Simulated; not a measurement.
Cell and atoms:

```
CELL_PARAMETERS angstrom
4.00115 0.00000 0.00000
-2.00058 3.46510 0.00000
0.00000 0.00000 5.04904
ATOMIC_POSITIONS crystal
Ni 0.00000 0.00000 0.50000
Ni 0.00000 0.00000 0.00000
Bi 0.33333 0.66667 0.25000
Bi 0.66667 0.33333 0.75000
```

Question: Summarise the structure in words.

Answer: The solid is NiBi. It is primitive hexagonal, space group P6_3/mmc (No. 194). The arrangement is known as nickel arsenide (NiAs) type. Atoms per cell: 4 (2 Ni, 2 Bi). Coordination numbers (contacts within bonding distance): Ni 8 and Bi 12.

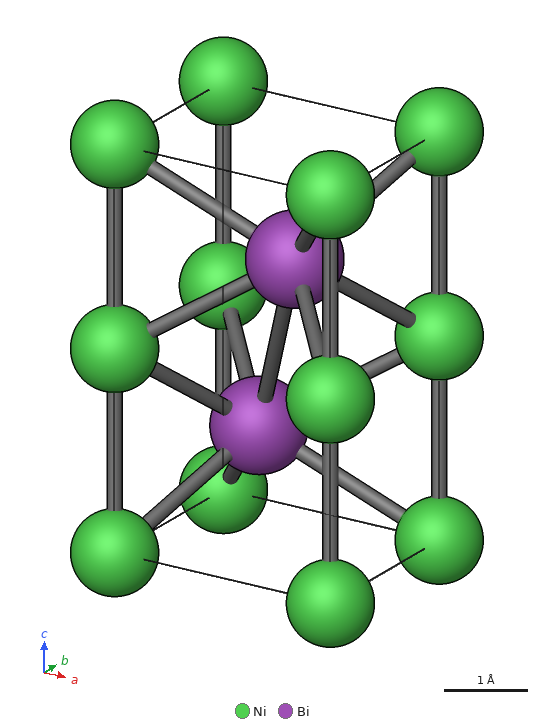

The image is a ball-and-stick drawing of a crystal, viewed slightly off an axis. Atoms at the boundary of the conventional unit cell (the box) are drawn once for each face, edge or corner they touch.

The cell started as a structure listed in the Materials Project. It was relaxed at fixed volume with the program, DFT PBE, scalar-relativistic, plane waves, PAW.

At this level of theory the cell isn't at rest (compressed, at 16 GPa), so its distances can differ from those at equilibrium, the more so the softer the solid.

The PBE fixed-volume relaxation behind this (4 atoms in its input) took 43 s (wall time) on one thread (processor not recorded). The program was a development build.
